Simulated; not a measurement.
Consider ZnGeAs2.

Input

```
crystal:
  lattice:
    - [-2.8365042479, 2.8365042479, 5.6002798487]
    - [2.8365042479, -2.8365042479, 5.6002798487]
    - [2.8365042479, 2.8365042479, -5.6002798487]
  atoms:
    - { symbol: Zn, position: [0.0, 0.0, 0.0] }
    - { symbol: Zn, position: [0.75, 0.25, 0.5] }
    - { symbol: Ge, position: [0.5, 0.5, 0.0] }
    - { symbol: Ge, position: [0.25, 0.75, 0.5] }
    - { symbol: As, position: [0.375, 0.376048255, 0.501048255] }
    - { symbol: As, position: [0.623951745, 0.125, 0.998951745] }
    - { symbol: As, position: [0.875, 0.873951745, 0.498951745] }
    - { symbol: As, position: [0.126048255, 0.625, 0.001048255] }
kpoints:
  mp_grid: { grid: [6, 6, 6] }
  band_path:
    path:
      - [[0.0, 0.0, 0.0], [-2.043392461049e-18, 2.043392461049e-18, 0.5], [0.25, 0.25, 0.25], [-1.126770017665e-17, 0.5, 1.126770017665e-17], [0.0, 0.0, 0.0], [0.5, 0.5, -0.5], [0.3141338669291, 0.6858661330709, -0.3141338669291]]
      - [[-0.3141338669291, 0.3141338669291, 0.3141338669291], [0.0, 0.0, 0.0]]
      - [[-2.043392461049e-18, 2.043392461049e-18, 0.5], [-0.1282677338582, 0.1282677338582, 0.5]]
      - [[0.5, 0.5, -0.1282677338582], [0.5, 0.5, -0.5]]
    npoints: 10
hamiltonian:
  xc: pbe
scf:
  occupations: { method: fermi_dirac, width: 0.02 }
  n_extra_bands: 6
output:
  forces: true
  stress: true
  eigenvalues: true
  write_density: true
  write_potential: true
  elf: true
  volumetric_format: npy
```

Launched as:

```sh
dft run input.yaml --threads 2 --pin off --max-ram 20275MiB --backend cpu --events-out ev --progress --plain --runs-dir out
```

Below, planes, directions and counts refer to the conventional cell (a = 5.67 Å, b = 5.67 Å, c = 11.20 Å, α = 90.00°, β = 90.00°, γ = 90.00°).

Space group I-42d; started from the measured structure prototype, which need not be the ambient phase; computed pressure about 3 GPa in this cell.

Computed with DFT, PBE, plane waves, PAW.

Q: What will maps of the valence pseudo-density and electron localisation function show?

A: Ge–As (2.44 Å): ρ at the midpoint is about 0.54 e/Å³; the ELF peaks at about 0.80 between the atoms; localised, covalent bonding.
Zn–As (2.45 Å): the density is about 0.46 e/Å³ at the midpoint; the ELF peaks at about 0.80 between the atoms: localised, covalent bonding.

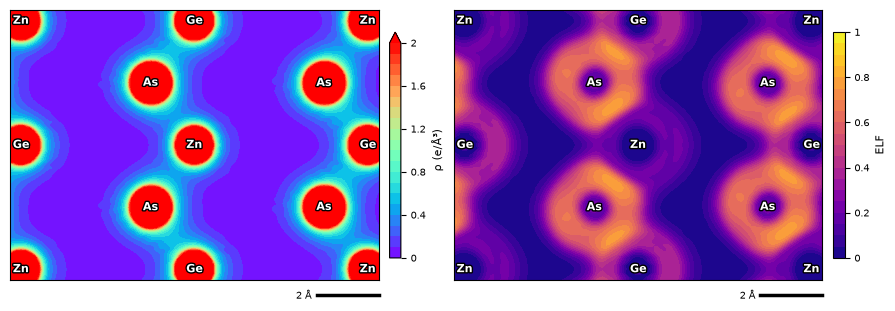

Computed valence pseudo-density and electron localisation function on the (110) plane of the conventional cell, in this order. 

The density is the valence pseudo-density of a PAW calculation; it isn't the true density close to the nuclei.

The PBE band structure behind this (8 atoms in its input) took 33 s (wall time) on 2 threads of AMD EPYC 7R13 (Zen 3), with a peak memory of 1.1 GiB. The host was shared with other jobs. The program was a development build.
